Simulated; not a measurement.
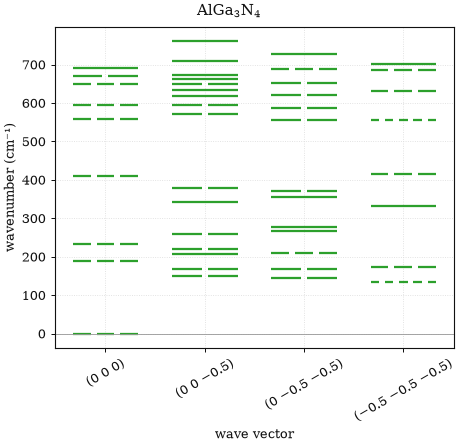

The picture above shows the phonon frequencies at several wave vectors (in fractions of the reciprocal vectors of the given cell) for AlGa₃N₄, space group P-43m (No. 215). Imaginary frequencies are drawn as negative.

Starting cell:
```xyz
8
Lattice="4.4676 0.0000 0.0000 0.0000 4.4676 0.0000 0.0000 0.0000 4.4676" Properties=species:S:1:pos:R:3 pbc="T T T"
Al    0.0000    0.0000    0.0000
Ga    2.2338    2.2338    0.0000
Ga    2.2338    0.0000    2.2338
Ga    0.0000    2.2338    2.2338
N     3.3732    3.3732    1.0944
N     3.3732    1.0944    3.3732
N     1.0944    3.3732    3.3732
N     1.0944    1.0944    1.0944
```

How it was computed, with an electronic-structure code: harmonic phonon frequencies at the irreducible points of a q mesh with atoms at rest in the given cell, q in fractions of the reciprocal cell vectors, no long-range term at q = 0, imaginary frequencies are negative, the first points where there are many; plane waves with PAW datasets. Level: PBEsol, no spin polarisation.

- wave cutoff: 420 eV
- k mesh: 6×6×6
- occupations: fixed
- pressure: 0 GPa
- phonon method: linear response
- q mesh: 2×2×2

Question: Is the structure dynamically stable by these modes?

Answer: No frequency is imaginary, so the structure is stable to these displacements at the wave vectors computed.

Question: What is the highest frequency?

Answer: The highest mode among the wave vectors computed lies at 760.8 cm⁻¹, at (0 0 −0.5) (at the zone centre itself the field of polar modes is left out).

Limits of the calculation: response not fully shown to be converged on the k mesh; phonon interpolation lacks quadrupole term.

Timing: the PBEsol phonon run behind this took 1.9 min of wall time on 4 threads of Intel Xeon 6975P-C (Granite Rapids), with a peak memory of 2 GiB. Launch command: `dft run input.yaml --threads 4 --pin off --max-ram 12288MiB --backend cpu --events-out ev --progress --plain --runs-dir out`. The host was shared, and the program was a development build.
